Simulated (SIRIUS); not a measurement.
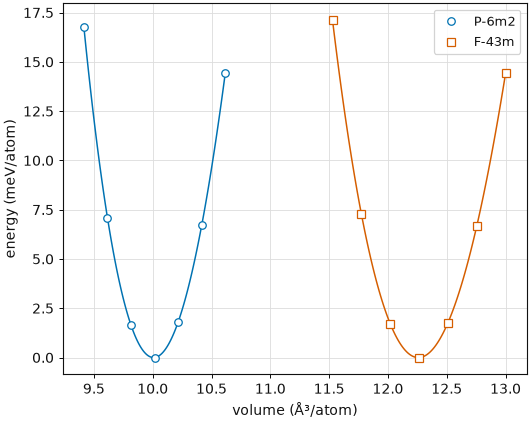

The picture above shows the energy against volume, with one curve for each structure, for MgO. Each energy curve has its own zero, so the curves don't rank the structures.

Calculation (SIRIUS 7.10.0): plane-wave DFT, no spin polarisation; energies at scaled volumes of the given cell, shape and fractions fixed, counted from the fit's minimum, third-order Birch-Murnaghan fit. Level: PBE.

- k mesh: 10×10×10
- occupations: Fermi–Dirac
- smearing width: 0.05 eV
- potentials: dojo sr pbe 0.4.1 standard
- wave cutoff: 1152 eV
- density cutoff: 4606 eV

Order the curves by fitted equilibrium volume, smallest first.

Answer. P-6m2 10.008, F-43m 12.259 Å³/atom.

Order the curves by fitted bulk modulus, smallest first.

Answer. F-43m 113.8, P-6m2 137.9 GPa.

Keep in mind: the atomic fractions, and in a volume scan the shape, are frozen while scaling, which makes layered, chain and framework solids too stiff.

Of two timed runs behind this (PBE equation of state; inputs of 2 atoms), the shorter took 5 min of wall time and the longer 7.3 min, on one thread of Arm Neoverse N1 or Arm Neoverse V1. The hosts were shared with other jobs.
